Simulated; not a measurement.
KFe₂Se₂. A set of calculations on one system.

Space group I4/mmm; spin-polarised. Net moment 6.1 μB in the 5-atom cell of the calculation; other magnetic orders weren't tried. The cell comes from a database of computed structures, not from a measurement.

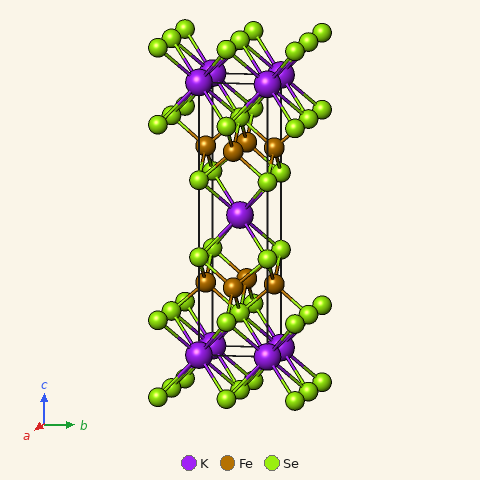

The conventional cell.

Input

```
crystal:
  lattice:
    - [0.0, -3.783558, 0.0]
    - [3.783558, 0.0, 0.0]
    - [-1.891779, 1.891779, 7.453237]
  atoms:
    - { symbol: K, position: [0.0, 0.0, 0.0] }
    - { symbol: Fe, position: [0.75, 0.25, 0.5], spin: 4.0 }
    - { symbol: Fe, position: [0.25, 0.75, 0.5], spin: 4.0 }
    - { symbol: Se, position: [0.641183, 0.641183, 0.282366] }
    - { symbol: Se, position: [0.358817, 0.358817, 0.717634] }
magnetization:
  spin_polarized: true
basis:
  ecutwfc: 420
  fft_grid_basis: typed
kpoints:
  mp_grid: { grid: [8, 8, 8] }
hamiltonian:
  xc: pbe
  pseudopotentials: { kind: paw }
scf:
  occupations: { method: gaussian, width: 0.05 }
output:
  forces: true
  stress: true
  eigenvalues: true
  bader: true
  write_density: true
  volumetric_format: npy
  populations: true
  elf: true
```

Command:

```sh
dft run input.yaml --threads 2 --pin off --max-ram 4096MiB --backend cpu --events-out ev --progress --plain --runs-dir out
```

The picture shows the conventional cell (a = 3.78 Å, b = 3.78 Å, c = 14.91 Å, α = 90.00°, β = 90.00°, γ = 90.00°).

Method: DFT PBE, scalar-relativistic, plane waves, PAW.

Core electrons are frozen (PAW), so the maps are meaningful between the atoms, not at the nuclei.

Part 1: Bonding charge

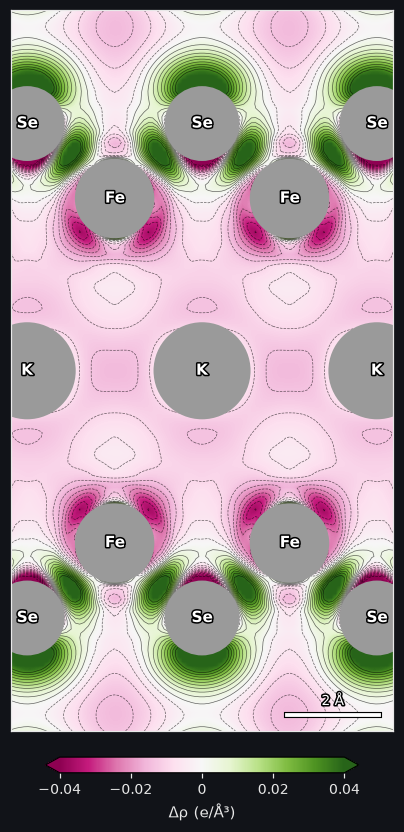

*Bonding charge density, ρ(crystal) − Σ ρ(neutral atoms): a map on the (010) plane of the conventional cell, with grey discs over the atomic cores. Cores are masked to 1.0 Å (K), 0.9 Å (Fe) and 0.8 Å (Se).*

> Where does charge go when the atoms form this crystal?

Fe–Se (2.49 Å): Δρ is +0.04 e/Å³ at the midpoint.
Fe–Fe (2.68 Å): Δρ is +0.02 e/Å³ at the midpoint (this contact isn't in the plane drawn).
K–Se (3.40 Å): Δρ is about zero at the midpoint, so little or no bond charge builds up halfway (this contact isn't in the plane drawn).
Over the whole cell, outside the masked cores, the largest gain lies at the edge of the masked core of Se, and the largest loss, 0.04 e/Å³, lies 0.9 Å from a selenium nucleus.
The rearranged charge, half the integral of |Δρ|, is about 0.14 e an atom.
Bader charges: K +0.78, Fe +0.54 and Se −0.93 e.

Part 2: Change of volume

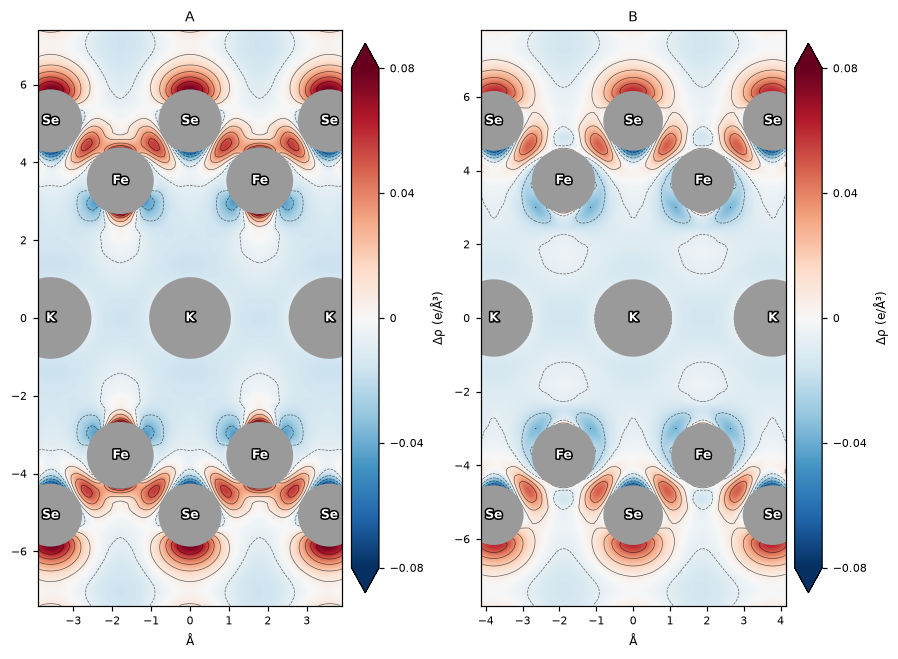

KFe₂Se₂: deformation density on the (010) plane of the conventional cell at two volumes, with the same fractional coordinates and one colour scale. Grey discs cover the cores.

> Which panel is the larger cell, by how much, and what changes?

B is the larger cell: A has 85 % of the volume of B. From B to A, Fe–Se goes from 2.49 to 2.36 Å, and Δρ at its midpoint from +0.04 to +0.05 e/Å³. The pressure is 0 GPa in B and 11 GPa in A. Bader charges in B: K +0.78, Fe +0.54 and Se −0.93 e; in A: K +0.75, Fe +0.44 and Se −0.82 e. The rearranged charge is 0.14 e an atom in B and 0.15 e in A. The net moment is 6.10 μB a cell in B and 4.76 μB in A. The scaled cell isn't relaxed: forces reach 0.9 eV/Å.

Part 3: Moving an atom

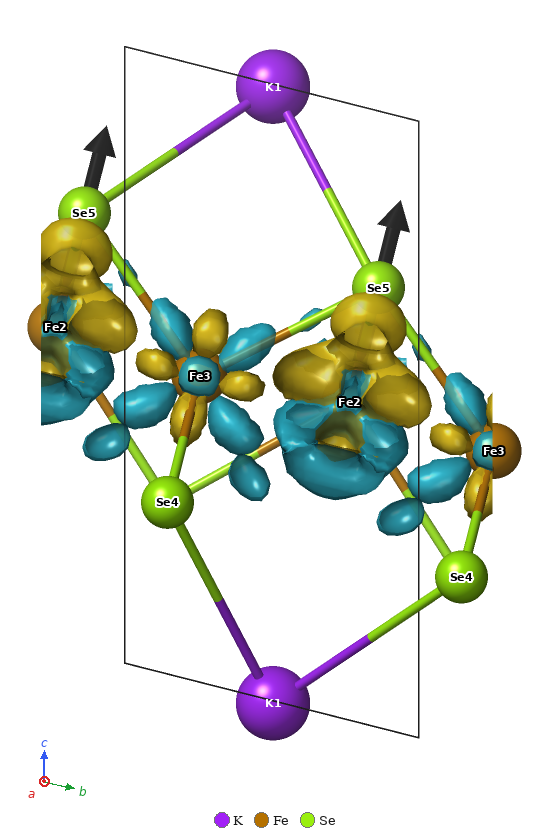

*Fe2 was moved by 0.15 Å along [1 1 2] in the axes of the cell drawn (arrow, not to scale). Change of the density less the rigid motion of the neutral atom's own density: yellow surfaces at +0.008 and cyan ones at −0.008 e/Å³, in the cell of the calculation (origin moved) seen along the a axis.*

> Describe the electronic response.

About 0.15 e is rearranged in the cell. Outside the cores the largest gain lies at the edge of the masked core of Fe, and the largest loss lies there too, on other sides.

> What restoring force does the calculation give for this move?

The force on it changes by 0.94 eV/Å along the move, against it: a stiffness of about 6.2 eV/Å² for this sublattice shift.

Part 4: Putting it together

Charge passes from K (Pauling electronegativity 0.82, the largest loss an atom) to Se (2.55, the largest gain), the direction that the scale predicts; the Bader charges fall short of whole formal charges, as they usually do. The two pressures give a mean stiffness −ΔP/Δln V of about 68 GPa over this range, with the atoms held at their fractional positions.

Run times: 88 s (base cell), 76 s (scaled cell) and 5.2 min (moved atom), on 2 threads of Arm Neoverse N1 (shared host).
